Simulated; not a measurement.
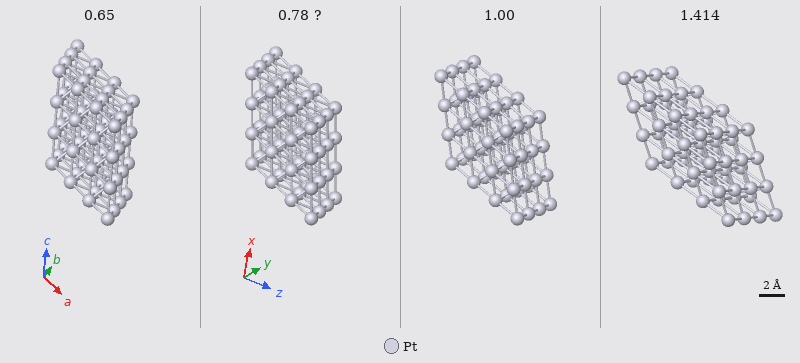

A scan of crystalline Pt (Im-3m): the ratio of the cell's length along z to its lengths across, counted as 1 for the reference, is changed at fixed volume (a tetragonal or Bain path), with the atoms kept at their fractional coordinates. x, y and z are the Cartesian axes of the input. The picture is a ball-and-stick view of the cell of the calculation, repeated 3 × 3 × 3 with one cell outlined, seen slightly off an axis.

All numbers below come from DFT r2SCAN, scalar-relativistic, plane waves, PAW. Set-up: plane-wave cutoff 500 eV; k-point mesh 24 × 24 × 24; occupations gaussian; smearing width 0.15 eV; no spin polarisation. Energies (free energies at the smearing named) are counted from the cell as listed in its source, which wasn't relaxed.

```tsv
axial ratio over its reference value	energy change (meV/atom)
0.650	458
0.707	71
0.780	?
0.850	−73
0.920	−21
1.000	0
1.100	−20
1.200	−51
1.300	−75
1.414	−89
```

Question: Fill in the missing row.

Answer: A straight line between the two neighbours gives −3 meV/atom. A cubic through the four nearest rows (0.650, 0.707, 0.850, 0.920) gives, with Lagrange weights, (−0.2324)(458) + (0.7338)(71) + (0.6636)(−73) + (−0.1650)(−21) = −99 meV/atom. The calculation gives −92 meV/atom, so the cubic is 7 meV/atom too low and the straight line 89 meV/atom too high, as the curve bends upwards here.

The whole profile:

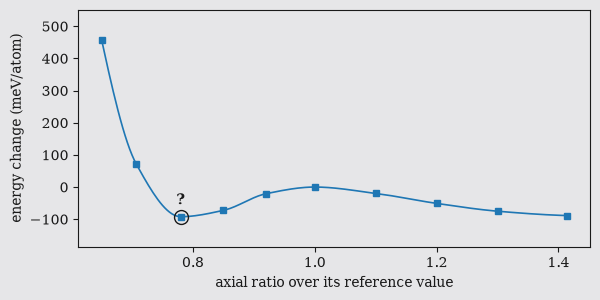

Cost: 10 of the runs behind this (r2SCAN single point) took 32 to 67 s of wall time each (median 57 s), on one thread of Intel Xeon at 2.5 GHz (Skylake/Cascade Lake). Launch command: `dft run input.yaml --threads 1 --pin off --max-ram 2560MiB --backend cpu --events-out ev --progress --plain --runs-dir out`. The hosts were shared with other jobs. The program was a development build.
